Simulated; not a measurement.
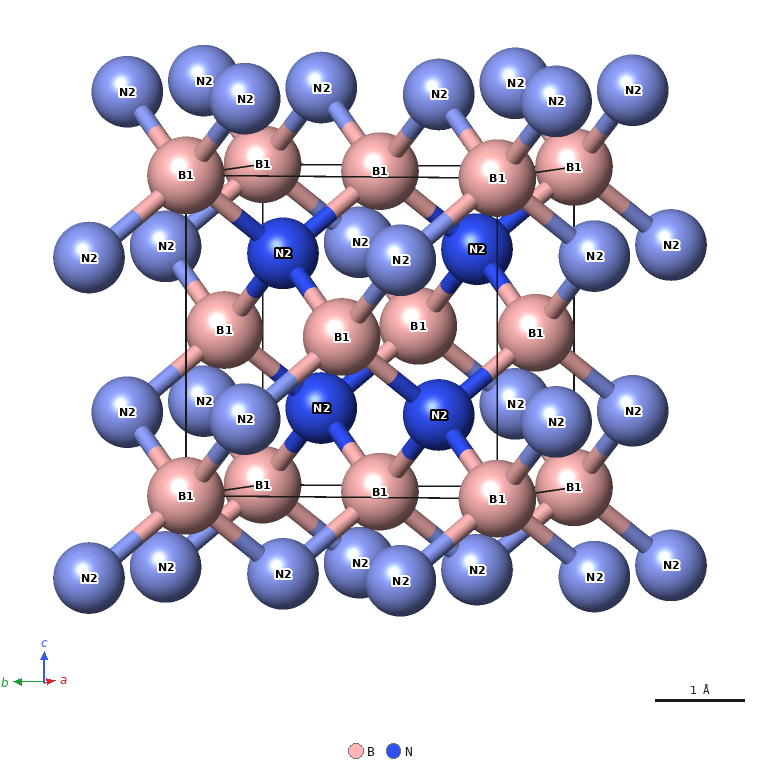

Figure 1. The structure as given in the input (ball-and-stick view of the cell 4 times as large as that of the calculation, set on its symmetry axes, seen at an oblique angle; neighbours outside the cell are drawn fainter; atoms are numbered from 1 in the order of the input). An atom can appear more than once, as a periodic image. Near neighbours in the periodic cell (some may lie outside the picture): B has 4 N at 1.57 Å; N has 4 B at 1.57 Å.

# Single-point calculation of BN

- system: BN (2 atoms in the cell)
- method: DFT, PBE, plane waves, PAW, no spin polarisation

The structure derives from an entry of the Crystallography Open Database. Figures and captions count atoms from 1; the log counts them from 0 in places.

The program's output:
```
scf.n_extra_bands = 1 over 4 filled bands (N_el = 8.0): the run solves 5 bands
Engine: dft, aarch64-unknown-linux-gnu
Pseudopotentials: kind: paw
Pseudopotential: B, paw, valence charge 3, recommended cutoff 420 eV (normal), B.paw
Pseudopotential: N, paw, valence charge 5, recommended cutoff 420 eV (normal), N.paw
Functional definition: PBE
  parameter kappa = 0.804
  parameter beta = 0.06672455060314922
  exchange = pbe_x(kappa = kappa, mu = beta*pi^2/3)
  correlation = pbe_c(beta = beta)
Crystal: 2 atoms, lattice volume = 11.906 Å³
Basis set: ecut = 420 eV, 259 PW (Γ), exchange–correlation on 36×36×36 points (8 copies of the dense FFT grid, shifted against one another)
Bands: 5, of which v1, the nominal top of the filled ones, is band 4 counted from 1 (3 counted from 0)
Symmetry: 24 space group operations
Space group: F-43m (ITA 216), of the structure as read, at distance tolerance 2.3e-5 Å
k-points: 413 of 13824 (time reversal used)
Non-local potential: B, projectors of the file, l = 0: 2, l = 1: 2, l = 2: 1
Non-local potential: N, projectors of the file, l = 0: 2, l = 1: 2, l = 2: 1
PAW form: soft (Blöchl's): semilocal exchange-correlation on the pseudo side does not see the compensation charge
PAW one-centre angular grid: B, 110 points (default); XC on 64 Gauss nodes
PAW one-centre angular grid: N, 110 points (default); XC on 64 Gauss nodes
Initial density: superposition of atomic densities (neutral atoms: chi_scale 0, normalization atom), corrected by the library's trained network
Initial wavefunctions: pseudopotential atomic-orbital guess
Functional: x = pbe(κ = 0.804, μ = 0.2195149727645171), c = pbe(β = 0.06672455060314922)
SCF iter   1: F=—  HF=-542.275662 eV  |F-HF|=—  |Δ(HF+E_count)|=         —  Δρ=1.56e-3  dr2=1.51e-4  ethr=1.77e-3  ⟨swp⟩=4.0  Hψ=16674  notcnv=0
SCF iter   2: F=—  HF=-542.275805 eV  |F-HF|=—  |Δ(HF+E_count)|=   1.43e-4  Δρ=8.11e-4  dr2=2.16e-5  ethr=1.89e-6  ⟨swp⟩=2.0  Hψ=7016  notcnv=0
SCF iter   3: F=—  HF=-542.275849 eV  |F-HF|=—  |Δ(HF+E_count)|=   4.47e-5  Δρ=3.58e-4  dr2=5.22e-6  ethr=2.70e-7  ⟨swp⟩=2.5  Hψ=3833  notcnv=0
iter 4 did not close the SCF: its close was put off for the readings that it lacked (scf_convergence_deferred on its scf_iter line)
SCF iter   4: F=-542.275863 eV  HF=-542.275863 eV  |F-HF|=3.17e-9  |Δ(HF+E_count)|=   1.33e-5  Δρ=2.76e-5  dr2=3.75e-8  ethr=6.53e-8  ⟨swp⟩=2.0  Hψ=3657  notcnv=0
iter 5 did not close the SCF: its close was put off for the readings that it lacked (scf_convergence_deferred on its scf_iter line)
SCF iter   5: F=-542.275863 eV  HF=-542.275863 eV  |F-HF|=4.25e-9  |Δ(HF+E_count)|=   3.57e-9  Δρ=1.06e-5  dr2=3.72e-9  ethr=4.69e-10  ⟨swp⟩=2.2  Hψ=3673  notcnv=0
SCF iter   6: F=-542.275863 eV  HF=-542.275863 eV  |F-HF|=2.84e-11  |Δ(HF+E_count)|=   4.90e-9  Δρ=5.45e-7  dr2=2.09e-11  ethr=4.65e-11  ⟨swp⟩=4.9  Hψ=11995  notcnv=0
SCF 1 converged in 6 iterations: F = -542.275863 eV  dr2 = 2.09e-11
  greatest PAW one-centre occupation: 0.786 electrons in one spin orbital (limit 2), on the N atom at site 1 (counted from 0), in its partial waves of l = 0
```

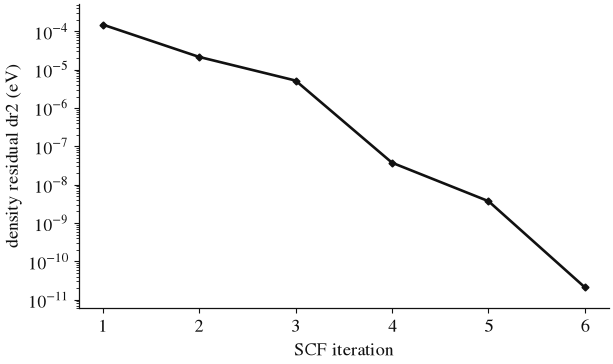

Figure 2. Convergence of the self-consistent field: density residual dr2 against the SCF iteration. The residual falls at every step.

```
SCF converged after 6 iterations
Free energy (F): -542.275863 eV
Harris-Foulkes:  -542.275863 eV  (|F-HF|=2.84e-11)
Internal energy: -542.275863 eV  (E = F + TS)
E sigma→0 (E₀):  -542.275863 eV
Fermi energy:    13.282308 eV
--- Per-component energies (eV) ---
  E_band       = 25.734672
  E_kinetic    = 185.142373
  E_local      = -176.090105  (includes V_loc(G=0)·N_el)
  E_nonlocal   = 56.516853
  E_hartree    = 49.316813
  E_xc         = -93.329919
  E_vxc        = -116.077144  (∫ρ·V_xc dr)
  E_paw        = -206.404957  (= ΣΔE_a)
  E_vpaw       = -22.390983  (= ΣTr[D̂ρ^β])
  E_aug_tail   = 0.000103  (compensation charges beyond the density's cutoff)
  E_ewald      = -357.427024
  E_smearing   = -0.000000  (= −TS)
  E_closure    = 0.000000  (closes the sum)
  Σ components = -542.275863   (vs F -542.275863, Δ=0.00e0)
--- Forces (eV/Å), atoms counted from 1 ---
  atom   1  B     -0.00000000     0.00000000     0.00000000
  atom   2  N      0.00000000     0.00000000    -0.00000000
  max |Σ_I F_I| component: 6.38e-16 eV/Å
--- Stress (GPa, compression-positive) ---
        0.000653      -0.000000      -0.000000
       -0.000000       0.000653       0.000000
       -0.000000       0.000000       0.000653
  P = ⅓ Tr σ = 0.0007 GPa (0.007 kbar)
--- Band table (eV; the first three rows and the last of 413) ---
  k-point 0: bands = ["-9.0900", "11.0509", "11.0509", "11.0509", "19.8433"]
  k-point 1: bands = ["-9.0479", "10.8094", "11.0042", "11.0042", "19.9035"]
  k-point 2: bands = ["-8.9219", "10.1446", "10.8724", "10.8724", "20.0357"]
  k-point 412: bands = ["-3.2496", "3.4990", "4.1479", "4.6048", "20.6220"]
```

File rho_z.tsv:
```
# z_ang	rho[e/angstrom^3]
# format = dft-planar-average/11
# lattice	0.000000000	1.812342690	1.812342690
# lattice	1.812342690	0.000000000	1.812342690
# lattice	1.812342690	1.812342690	0.000000000
# sites	2
# site	5	0.000000000	0.000000000	0.000000000
# site	7	2.718514035	2.718514035	2.718514035
0.000000	7.204404e-1
0.142391	5.717112e-1
0.284782	4.609349e-1
0.427173	3.861066e-1
0.569564	3.403416e-1
0.711955	3.191298e-1
0.854347	3.228475e-1
0.996738	3.555283e-1
1.139129	4.215264e-1
1.281520	5.249848e-1
1.423911	6.623871e-1
1.566302	8.128840e-1
1.708693	9.506377e-1
1.851084	1.060867e0
1.993475	1.128114e0
2.135866	1.126194e0
2.278257	1.040350e0
2.420649	8.901728e-1
```

File v_z.tsv:
```
# z_ang	v_es[eV]	v_tot[eV]
# format = dft-planar-average/11
# xc	pbe
# density_cutoff_ev	1680
# datasets	B=:simpson_from_first_knot:soft	N=:simpson_from_first_knot:soft
# lattice	0.000000000	1.812342690	1.812342690
# lattice	1.812342690	0.000000000	1.812342690
# lattice	1.812342690	1.812342690	0.000000000
# sites	2
# site	5	0.000000000	0.000000000	0.000000000
# site	7	2.718514035	2.718514035	2.718514035
0.000000	-3.853558e0	-1.799470e1
0.142391	-1.456722e0	-1.466411e1
0.284782	1.111512e0	-1.106016e1
0.427173	3.776451e0	-7.499813e0
0.569564	6.565224e0	-4.066756e0
0.711955	9.004833e0	-1.224602e0
0.854347	1.062410e1	5.451500e-1
0.996738	1.122061e1	9.815199e-1
1.139129	1.056040e1	-1.773811e-1
1.281520	8.668142e0	-2.827845e0
1.423911	5.903758e0	-6.458193e0
1.566302	2.827120e0	-1.038973e1
1.708693	-1.595121e-1	-1.414098e1
1.851084	-2.878847e0	-1.745998e1
1.993475	-5.099108e0	-2.008002e1
2.135866	-6.456176e0	-2.162970e1
2.278257	-6.662136e0	-2.178733e1
2.420649	-5.711989e0	-2.050336e1
```

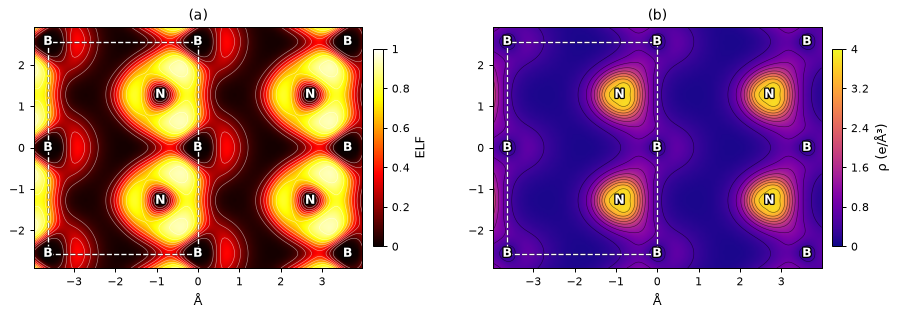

Figure 3. (a) ELF; (b) valence electron density on the (101) plane of the conventional cell. The section cuts through B and N sites. B–N (1.57 Å): the density is about 1.4 e/Å³ at the midpoint; the ELF peaks at about 0.95 between the atoms, which marks a polar covalent bond. Away from the nuclei the density in this plane falls to 0.08 e/Å³ at its lowest. In a PAW calculation such maps are meaningful between the atoms, not at the nuclei.

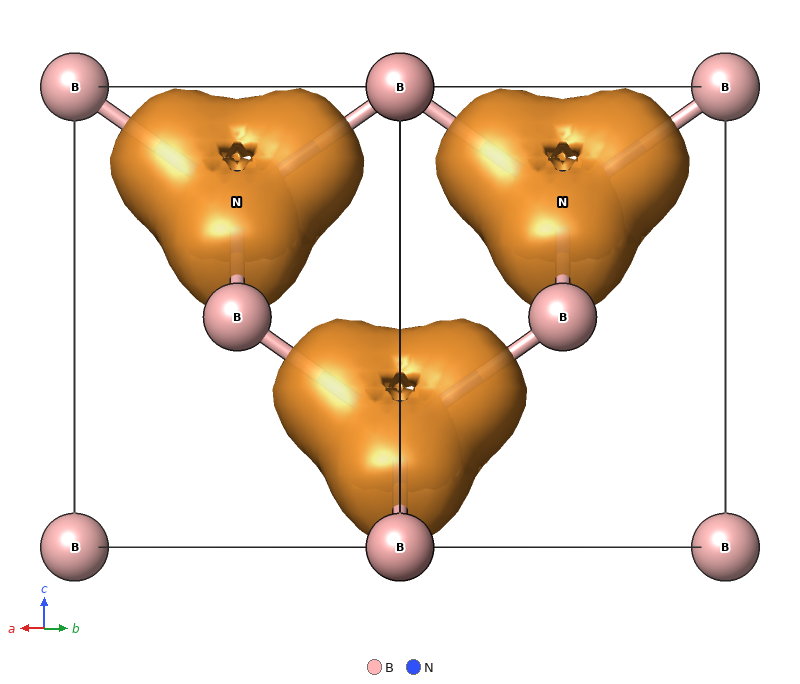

Figure 4. Isosurface of the ELF at 0.7 (orange), seen along [110]. Only the valence region is drawn (cores and ρ < 0.01 e/Å³ removed). Sticks mark near contacts. The outline is the cell set on symmetry axes. Along the contacts the grid gives the following. B–N (1.57 Å): the ELF peaks at about 0.95 between the atoms (a shared but strongly polarised pair).

This output came from the following input.

The input:
```yaml
crystal:
  lattice:
    - [0.0, 1.8123426903, 1.8123426903]
    - [1.8123426903, 0.0, 1.8123426903]
    - [1.8123426903, 1.8123426903, 0.0]
  atoms:
    - { symbol: B, position: [0.0, 0.0, 0.0] }
    - { symbol: "N", position: [0.75, 0.75, 0.75] }
basis:
  ecutwfc: 420
  ecutrho_ratio: 4
kpoints:
  mp_grid: { grid: [24, 24, 24] }
hamiltonian:
  xc: pbe
scf:
  occupations: { method: gaussian, width: 0.05 }
  mixing: { preconditioner: none }
  n_extra_bands: 1
output:
  forces: true
  stress: true
  write_density: true
  write_potential: true
  elf: true
  volumetric_format: npy
```

Command:
```bash
dft run input.yaml --threads 4 --pin off --max-ram 7168MiB --backend cpu --events-out ev --progress --plain --runs-dir out
```

Results in brief:

| quantity | value |
| --- | --- |
| outcome | converged |
| space group (tolerance 0.01 Å) | F-43m (216) |
| electrons treated | 8 |
| free energy | −542.2759 eV |
| Fermi energy | 13.282 eV |
| gap on the k-point mesh | 4.46 eV |
| pressure | 0.00 GPa |
| largest force (length of the vector) | under 0.001 eV/Å |
| hardware | 4 threads of Arm Neoverse V2, 24 GiB of memory available, shared host |
| wall time | 1.2 s (CPU time 4.3 s) |
| peak memory | 0.32 GiB |

Remarks:

Settings noted for this run: scf.mixing.preconditioner = "none", scf.n_extra_bands = 1, kpoints.mp_grid.grid = [24, 24, 24].
